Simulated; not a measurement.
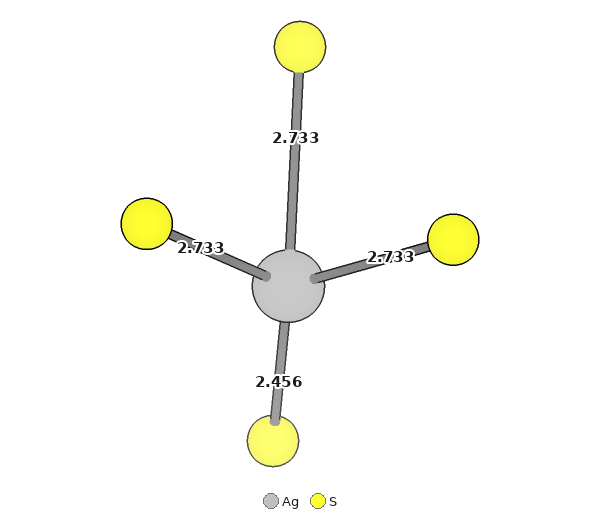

The surroundings of site Ag1 (at 0.333, 0.667, 0.545) in AlAgS2 in space group P3m1, with bond lengths in Å.

The cell is taken from a calculation's input that goes back to an entry of the Crystallography Open Database (an earlier step may have relaxed or displaced it).

```xyz
4
Lattice="3.5000 0.0000 0.0000 -1.7500 3.0311 0.0000 0.0000 0.0000 6.8400" Properties=species:S:1:pos:R:3 pbc="T T T"
Al    0.0000    0.0000    0.0000
Ag    0.0000    2.0207    3.7278
S     0.0000    2.0207    1.2722
S     1.7500    1.0104    5.5678
```

Bond valence s = exp((R0 − d)/b), R0 fitted to published crystal structures with b = 0.37 Å; R0 in Å: Ag+–S 2.110.

Calculate the bond-valence sum of Ag1 from the bonds drawn.

1 × 0.393 + 3 × 0.186 = 0.95 v.u., against a formal valence of 1: a close match.

Further R0 (Å): Al3+–S 2.139.

And over the whole structure?

| site | x, y, z | formal valence | bond-valence sum | difference |
| --- | --- | --- | --- | --- |
| Al1 | 0.000, 0.000, 0.000 | +3 | 3.08 | 0.08 |
| Ag1 | 0.333, 0.667, 0.545 | +1 | 0.98 | -0.02 |
| S1 | 0.333, 0.667, 0.186 | −2 | 1.95 | -0.05 |
| S2 | 0.667, 0.333, 0.814 | −2 | 2.10 | 0.10 |

These sums include all anions within 5 Å. The global instability index (root mean square of the differences over all atoms) is 0.07 v.u.: little strain. The cell was not relaxed for this table, and a volume that is off by a few per cent shifts all sums together.

The LDA single point behind this (4 atoms in its input) took 9.6 s on one thread (processor not recorded). The program was a development build.
